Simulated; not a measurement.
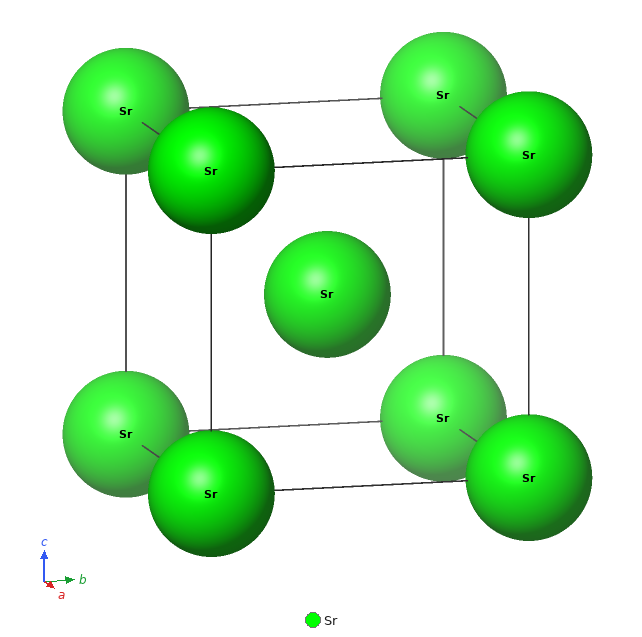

Drawn in the spheres-only manner and seen slightly off an axis. The parallelepiped is the conventional unit cell. Cell: a = 4.850 Å, b = 4.850 Å, c = 4.850 Å, α = 90.00°, β = 90.00°, γ = 90.00°.

State composition, symmetry and coordination.

The element is strontium. The structure has Im-3m (No. 229) symmetry and a body-centred cubic lattice. The prototype is body-centred cubic (W type). The cell holds two atoms. Each Sr is bonded to eight Sr in a cubic arrangement at about 4.2 Å.

The initial geometry was a measured structure from the Crystallography Open Database. Earlier steps of the study, as a rule a relaxation of our own, may have changed the cell and positions, so they can lie some per cent off the listed ones. It went into a calculation with the program.

A run of the PBEsol single point behind this needed 4.6 s of wall time on one thread of Arm Neoverse V1, with a peak memory of 0.33 GiB. The host was shared, and the program was a development build.
